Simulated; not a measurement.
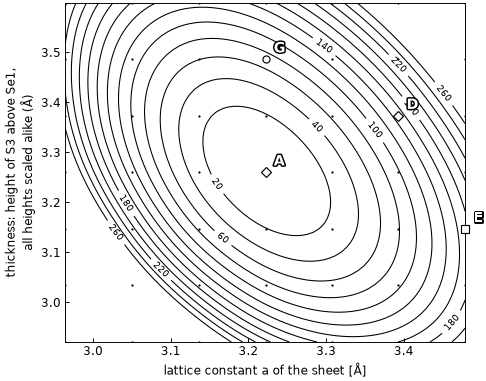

A two-dimensional sheet of WSeS (3 atoms in the cell). The lattice constant and the thickness of a sheet are varied, nothing relaxed. First axis: lattice constant a of the sheet (both vectors scaled alike). Second axis: thickness: height of S3 above Se1, all heights scaled alike. The scan uses a 7 × 7 grid. Points are written as (first, second). Energies: meV/atom, counted from the lowest grid point. Theory: DFT PBE+D3(BJ), scalar-relativistic, plane waves, PAW. Settings: cutoff 420 eV, k-mesh 12×12×1, gaussian smearing 0.02 eV, no spin polarisation.

In the figure: contour lines labelled in meV/atom (none above 260), dots at the grid points, lettered points. Between grid points the surface is interpolated.

### Rank the lettered points by energy, lowest first.

A (0 meV/atom), G (71 meV/atom), D (149 meV/atom), E (173 meV/atom).

### What kind of point is each of A, D, G: minimum, saddle, maximum or slope?

A: minimum; D: on a slope; G: on a slope. (In these two coordinates alone; a stationary point may lie a little off the grid point.)

Time and hardware: the run behind this (3 atoms in its input) needed 12 min (wall time) on one thread of Intel Xeon Platinum 8259CL (Skylake/Cascade Lake). Command: `dft run input.yaml --threads 1 --pin off --max-ram 3072MiB --backend cpu --events-out ev --progress --plain --runs-dir out`. The host was shared, and the program was a development build.
